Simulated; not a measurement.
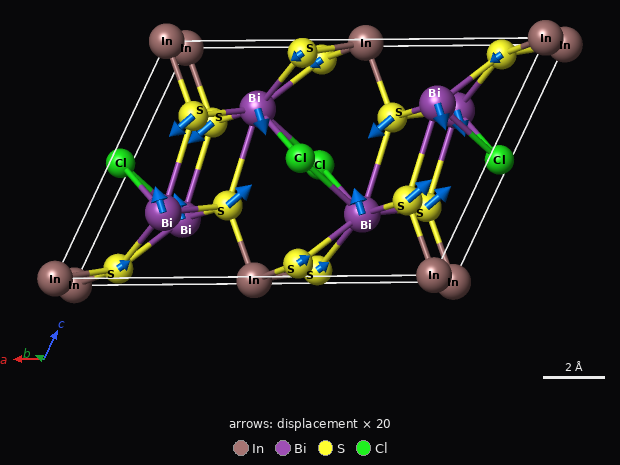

A relaxation of solid InBi$_{2}$S$_{4}$Cl (set up in C2/m). The starting structure is drawn; blue arrows show the displacements (the part carried along by the change of the cell is left out), 20 times their true length.

Style: ball-and-stick. Shown: the conventional cell (2 times the calculation's cell), from a free direction. Lengths and directions refer to the drawn axes.

Theory: DFT PBE+D3(BJ), scalar-relativistic, plane waves, PAW. Set-up: plane-wave cutoff 420 eV; k-point mesh 6 × 6 × 4; occupations gaussian; smearing width 0.02 eV; no spin polarisation; cell and atoms relaxed; force threshold 0.02 eV/Å; at most 70 steps.

What did the optimiser do to the structure, and how much energy did it gain?

Answer. After 5 accepted moves (7 points after the start) the energy has fallen by 8.8 meV per atom. Largest force component: 0.035 eV/Å at the start, 0.005 eV/Å at the end. The pressure goes from −2.19 to 0.00 GPa. The line search rejected the trial step at point 1 of the run, counted from 0. At 1 point the geometry stayed and the basis and grid were re-selected for the new cell (energy shift of 0.2 meV per atom at most each time). The largest moves relative to the cell, 0.053 Å, are those of S atoms. Largest moves by element: S 0.053 Å, Bi 0.046 Å. In and Cl stay in place. The drawn cell changes as follows: a 12.603 → 12.334 Å (−2.1 %), b 3.943 → 3.911 Å (−0.8 %), c 8.612 → 8.331 Å (−3.3 %), β 115.5° → 114.3°; the volume changes by −5.1 %. Among the contacts that change: Bi–S 3.324 → 3.142 Å, Bi–S 3.183 → 3.102 Å, Bi–Cl 3.158 → 3.099 Å, In–S 2.690 → 2.659 Å. The space group stays C2/m (No. 12). The run took 100 s on 2 threads of Arm Neoverse V1 (shared host), peak memory 0.72 GiB.
